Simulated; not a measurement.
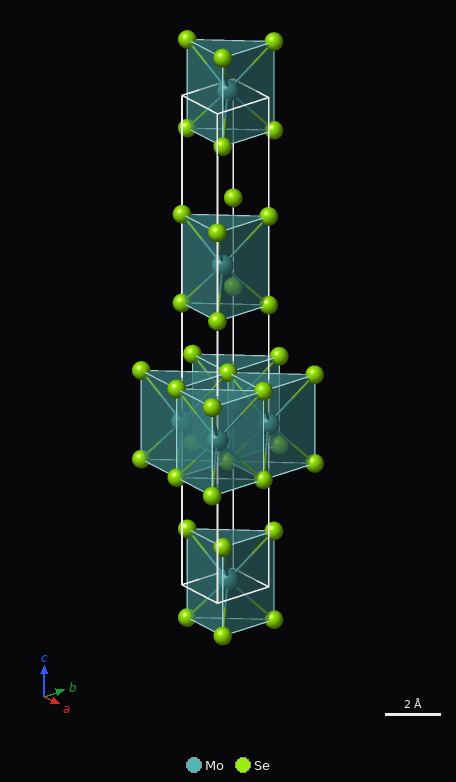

Fig. 1: The input geometry (polyhedral view of the cell 3 times as large as that of the calculation, set on its symmetry axes, seen slightly off an axis; polyhedra are completed across the faces of the cell).

**Single-point calculation of MoSe2**

MoSe2 (3 atoms in the cell), computed with DFT PBEsol+D3(BJ), scalar-relativistic, plane waves, PAW, PAW set soft_1, no spin polarisation.

The structure derives from an entry of the Crystallography Open Database. Figures and captions count atoms from 1; the log counts them from 0 in places.

The input
```yaml
crystal:
  lattice:
    - [1.59145, 0.9188240859, 6.1271538757]
    - [-1.59145, 0.9188240859, 6.1271538757]
    - [0.0, -1.8376481718, 6.1271538757]
  atoms:
    - { symbol: Mo, position: [0.6668775896, 0.6668775896, 0.6668775896] }
    - { symbol: Se, position: [0.2428569433, 0.2428569433, 0.2428569433] }
    - { symbol: Se, position: [0.4240321338, 0.4240321338, 0.4240321338] }
basis:
  ecutwfc: 420
kpoints:
  mp_grid: { grid: [12, 12, 12] }
hamiltonian:
  xc: pbesol
  pseudopotentials: { kind: paw, paw: { folder: soft_1 } }
  dispersion: d3bj
scf:
  occupations: { method: gaussian, width: 0.05 }
output:
  forces: true
  stress: true
  eigenvalues: true
  write_density: true
  write_potential: true
  elf: true
  volumetric_format: npy
```

Run on 1 thread of Intel Xeon (Granite Rapids), 32 GiB of memory available, shared host.

Launched with:
```bash
dft run input.yaml --threads 1 --pin off --max-ram 2048MiB --backend cpu --events-out ev --progress --plain --runs-dir out
```

The program's output
```
Warning: [file] the record states the generating functional pbe (its physics header spells it `PBE`), which answers neither for hamiltonian.xc's functional nor for the pbesol family's — results may be inconsistent (PPs are generated against a specific XC)
Warning: [file] the record states the generating functional pbe (its physics header spells it `PBE`), which answers neither for hamiltonian.xc's functional nor for the pbesol family's — results may be inconsistent (PPs are generated against a specific XC)
basis.fft_grid_basis auto: the FFT boxes are laid along the combinations [[1, -1, 0], [0, 1, 0], [0, -1, 1]] of the cell's own vectors, 3.183, 6.397 and 3.183 Å long. The dense box has 24×45×24 points. Along the cell's own vectors, as sized, it would have 45×45×45, 3.52 times as many. Of the 6 symmetry operations that the crystal satisfies within crystal.symmetry.tolerance (time reversal apart; of a slab, those that keep its plane) the dense box along the cell's own vectors carries 6, and the one as laid loses 4 of those. basis.fft_grid_basis: typed keeps the cell's own vectors: state it where this run's energies or levels are differenced outside the engine with another run's, or held beside a run that keeps those vectors. Those combinations have planes normal to reciprocal vector 3, as the cell's own vectors have. Each planar average written beside output.write_density, output.write_potential has a row for each plane of the box: 24. The volumetric files lie along those combinations, not along the cell's own vectors: a cube or XSF file states them, and fields.json those of NumPy files.
Engine: dft, x86_64-unknown-linux-gnu
Pseudopotentials: kind: paw
Pseudopotential: Mo, paw, valence charge 14, recommended cutoff 420 eV (normal), [file]
Pseudopotential: Se, paw, valence charge 16, recommended cutoff 420 eV (normal), [file]
Functional definition: PBEsol
  exchange = pbesol_x
  correlation = pbesol_c
Crystal: 3 atoms, lattice volume = 53.757 Å³
Basis set: ecut = 420 eV, 1059 PW (Γ), FFT grids on a1−a2, a2, −a2+a3, exchange–correlation on 48×90×48 points (8 copies of the dense FFT grid, shifted against one another)
Bands: 28, of which v1, the nominal top of the filled ones, is band 23 counted from 1 (22 counted from 0)
Symmetry: 6 space group operations
Space group: R3m (ITA 160), of the structure as read, at distance tolerance 3.8e-5 Å
k-points: 189 of 1728 (time reversal used)
Non-local potential: Mo, projectors of the file, l = 0: 3, l = 1: 2, l = 2: 2, l = 3: 1
Non-local potential: Se, projectors of the file, l = 0: 2, l = 1: 2, l = 2: 3, l = 3: 1
PAW form: soft (Blöchl's): semilocal exchange-correlation on the pseudo side does not see the compensation charge
PAW frozen core: Mo, regenerated for the run's functional, and the local potential with it (the file was generated under x = pbe(κ = 0.804, μ = 0.2195149727645171), c = pbe(β = 0.06672455060314922))
PAW frozen core: Se, regenerated for the run's functional, and the local potential with it (the file was generated under x = pbe(κ = 0.804, μ = 0.2195149727645171), c = pbe(β = 0.06672455060314922))
PAW one-centre angular grid: Mo, 590 points (default); XC on 64 Gauss nodes
PAW one-centre angular grid: Se, 590 points (default); XC on 64 Gauss nodes
Initial density: superposition of atomic densities (chi_scale 0.1, normalization cell, long waves kept (reshape's long-wave potential 0.07 eV rms))
Initial wavefunctions: pseudopotential atomic-orbital guess
Functional: x = pbesol(κ = 0.804, μ = 0.12345679012345678), c = pbesol(β = 0.046)
SCF iter   1: F=—  HF=-15750.294712 eV  |F-HF|=—  |Δ(HF+E_count)|=         —  Δρ=4.67e-2  dr2=3.70e0  ethr=3.10e-3  ⟨swp⟩=6.0  Hψ=21255  notcnv=0
preconditioner: auto → Resta (q_TF=auto, 2.658 Å⁻¹)  ε∞=6.5  [insulator: Δε(μ)=0.455 eV  Ē_g=9.159 eV  σ=0.050 eV  W_gap=1.00  n_scr=22 (ndim 8)  ℏωp=21.5 eV  f_vac=0.001  D(μ)=0.00/eV (n_scr^D=0)  ε∞_Penn≈6.5]
SCF iter   2: F=—  HF=-15749.669518 eV  |F-HF|=—  |Δ(HF+E_count)|=   6.25e-1  Δρ=2.67e-2  dr2=1.16e0  ethr=3.10e-3  ⟨swp⟩=2.0  Hψ=7579  notcnv=0  defer=188
SCF iter   3: F=—  HF=-15749.394865 eV  |F-HF|=—  |Δ(HF+E_count)|=   2.75e-1  Δρ=4.32e-3  dr2=9.79e-3  ethr=2.51e-3  ⟨swp⟩=2.1  Hψ=7216  notcnv=0  defer=188
SCF iter   4: F=—  HF=-15749.394256 eV  |F-HF|=—  |Δ(HF+E_count)|=   6.10e-4  Δρ=1.22e-3  dr2=1.42e-3  ethr=2.13e-5  ⟨swp⟩=2.0  Hψ=11401  notcnv=0  defer=189
SCF iter   5: F=—  HF=-15749.393716 eV  |F-HF|=—  |Δ(HF+E_count)|=   5.40e-4  Δρ=6.21e-4  dr2=2.70e-4  ethr=3.08e-6  ⟨swp⟩=2.0  Hψ=9261  notcnv=0  defer=189
SCF iter   6: F=—  HF=-15749.393764 eV  |F-HF|=—  |Δ(HF+E_count)|=   4.84e-5  Δρ=1.84e-4  dr2=3.35e-5  ethr=5.88e-7  ⟨swp⟩=2.0  Hψ=9261  notcnv=0  defer=189
SCF iter   7: F=—  HF=-15749.393766 eV  |F-HF|=—  |Δ(HF+E_count)|=   1.50e-6  Δρ=5.70e-5  dr2=1.46e-6  ethr=7.28e-8  ⟨swp⟩=3.0  Hψ=8768  notcnv=0  defer=189
SCF iter   8: F=-15749.393767 eV  HF=-15749.393767 eV  |F-HF|=5.09e-8  |Δ(HF+E_count)|=   1.24e-6  Δρ=1.35e-5  dr2=7.18e-8  ethr=2.17e-10  ⟨swp⟩=13.1  Hψ=39504  notcnv=0
SCF 1 converged in 8 iterations: F = -15749.393767 eV  dr2 = 7.18e-8
  greatest PAW one-centre occupation: 1.000 electrons in one spin orbital (limit 2), on the Se atom at site 1 (counted from 0), in its partial waves of l = 2
```

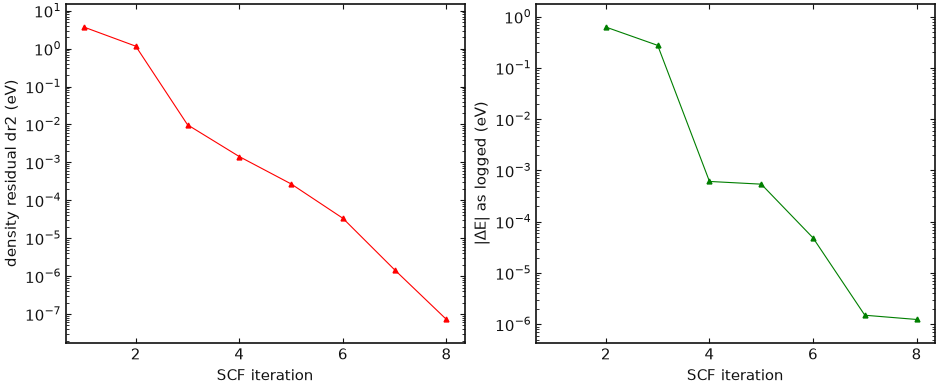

Fig. 2: Convergence of the self-consistent field: density residual dr2 and size of the energy change against the SCF iteration. The residual falls at every step.

```
SCF converged after 8 iterations
Free energy (F): -15749.393767 eV
Harris-Foulkes:  -15749.393767 eV  (|F-HF|=5.09e-8)
Internal energy: -15749.393767 eV  (E = F + TS)
E sigma→0 (E₀):  -15749.393767 eV
Fermi energy:    14.580327 eV
--- Per-component energies (eV) ---
  E_band       = -741.506022
  E_kinetic    = 650.646539
  E_local      = -5744.181703  (includes V_loc(G=0)·N_el)
  E_nonlocal   = -554.785838
  E_hartree    = 2925.045891
  E_xc         = -347.608934
  E_vxc        = -404.193466  (∫ρ·V_xc dr)
  E_paw        = -7326.943837  (= ΣΔE_a)
  E_vpaw       = -539.081040  (= ΣTr[D̂ρ^β])
  E_aug_tail   = -0.000671  (compensation charges beyond the density's cutoff)
  E_ewald      = -5352.348137
  E_disp       = -1.443281  (pairwise vdW)
  E_core_change = 2.226204  (= ΣΔE_core)
  E_smearing   = -0.000000  (= −TS)
  E_closure    = 0.000000  (closes the sum)
  Σ components = -15749.393767   (vs F -15749.393767, Δ=0.00e0)
--- Forces (eV/Å), atoms counted from 1 ---
  atom   1  Mo     0.00000000    -0.00000000     0.00057920
  atom   2  Se    -0.00000000     0.00000000    -0.34653918
  atom   3  Se     0.00000000     0.00000000     0.34595575
  max |Σ_I F_I| component: 4.23e-6 eV/Å
--- Stress (GPa, compression-positive) ---
        5.697868       0.000000      -0.000000
        0.000000       5.697868      -0.000000
       -0.000000       0.000000       3.877839
  P = ⅓ Tr σ = 5.0912 GPa (50.912 kbar)
--- Band table (eV; the first three rows and the last of 189) ---
  k-point 0: bands = ["-46.8736", "-33.7615", "-33.7615", "-33.7592", "-33.7592", "-33.7301", "-33.7301", "-33.7234", "-33.7234", "-33.7182", "-33.7093", "-21.1535", "-20.8325", "-20.8325", "-1.3735", "0.4241", "6.9260", "11.5981", "11.5981", "12.5867", "12.6510", "12.6510", "13.7059", "16.7770", "16.7770", "17.3474", "17.3474", "20.0362"]
  k-point 1: bands = ["-46.8711", "-33.7615", "-33.7611", "-33.7592", "-33.7588", "-33.7303", "-33.7302", "-33.7235", "-33.7234", "-33.7180", "-33.7091", "-21.1476", "-20.8588", "-20.8384", "-1.2576", "0.4721", "7.0687", "11.3253", "11.7145", "12.1883", "12.4632", "12.6326", "13.8295", "16.5641", "16.7970", "16.8991", "17.2118", "20.6352"]
  k-point 2: bands = ["-46.8642", "-33.7615", "-33.7599", "-33.7592", "-33.7575", "-33.7307", "-33.7303", "-33.7240", "-33.7236", "-33.7173", "-33.7085", "-21.1315", "-20.9303", "-20.8544", "-0.9228", "0.6110", "7.4540", "10.6458", "11.3413", "12.0037", "12.0608", "12.6869", "13.4936", "15.8074", "16.7128", "16.7864", "17.2467", "21.5036"]
  k-point 188: bands = ["-46.8736", "-33.7615", "-33.7615", "-33.7592", "-33.7592", "-33.7303", "-33.7303", "-33.7232", "-33.7232", "-33.7180", "-33.7095", "-21.1537", "-20.8325", "-20.8325", "-0.7893", "-0.4375", "8.6472", "10.0379", "11.5634", "11.5634", "12.7124", "12.7124", "14.2697", "16.9784", "16.9784", "17.0762", "17.0762", "20.3448"]
```

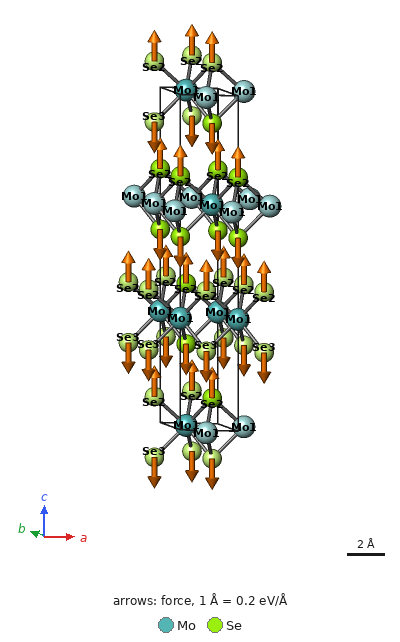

Fig. 3: Forces on the atoms as orange arrows (ball-and-stick view of the cell 3 times as large as that of the calculation, set on its symmetry axes, seen slightly off an axis; neighbours outside the cell are drawn fainter; atoms are numbered from 1 in the order of the input). The largest act on Se2, Se3 (0.35 eV/Å). The geometry is not a stationary point of this energy.

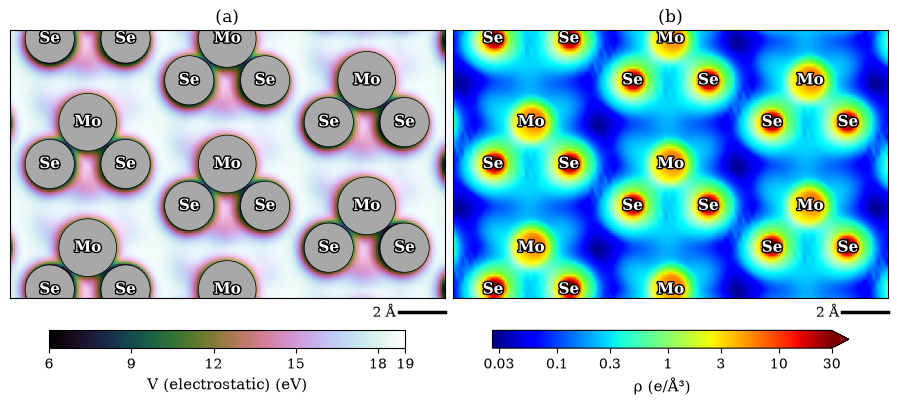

Fig. 4: (a) electrostatic potential energy of an electron; (b) valence pseudo-density on the (110) plane of the conventional cell. Grey discs, where drawn, cover atomic cores. The section cuts through Mo and Se sites. Mo–Se (2.48 Å): ρ at the midpoint is about 0.58 e/Å³. Away from the nuclei the density in this plane falls to 0.03 e/Å³ at its lowest. Outside the cores the potential energy rises away from the atoms and is highest about 2.2 Å from the nearest atoms; outside the discs it spans about 12 eV, and its zero is arbitrary. Core electrons are frozen (PAW), so the fields are smoothed inside the atomic spheres.

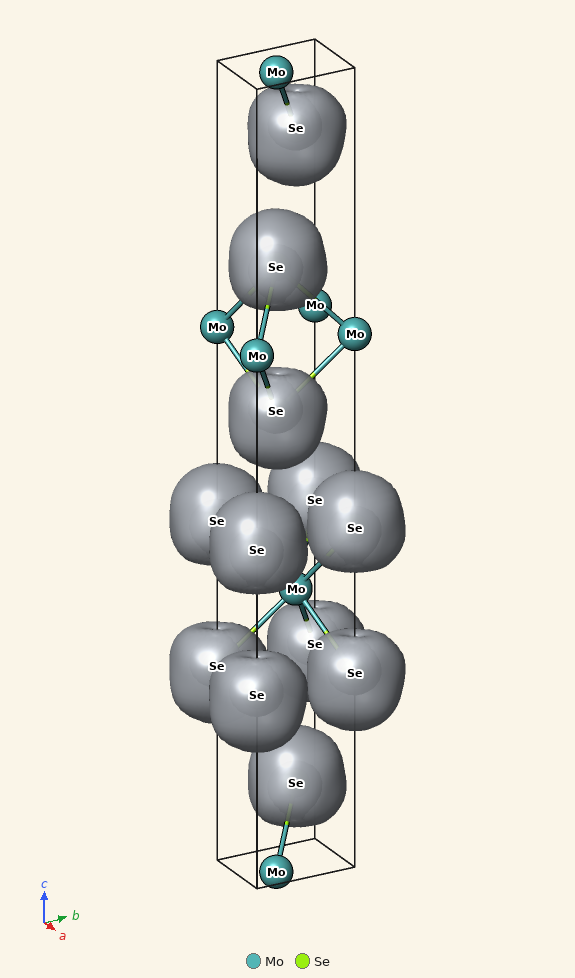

Fig. 5: Isosurface of the electron localisation function at 0.65 (grey), seen slightly off an axis. Only the valence region is drawn (cores and ρ < 0.01 e/Å³ removed). Sticks mark near contacts. The outline is the cell set on symmetry axes. Along the contacts the grid gives the following. Mo–Se (2.48 Å): the ELF is about 0.50 at the midpoint.

Key numbers

- outcome: converged
- space group (tolerance 0.01 Å): R3m (160)
- electrons treated: 46
- free energy: −15749.3938 eV
- Fermi energy: 14.580 eV
- gap on the k-point mesh: 0.63 eV
- pressure: 5.09 GPa
- largest force (length of the vector): 0.347 eV/Å
- wall time: 21 s
- peak memory: 0.57 GiB

The program warns: the PAW datasets were made with another functional. The cell is under a pressure of 5.1 GPa at this level, so it is not at its equilibrium volume.
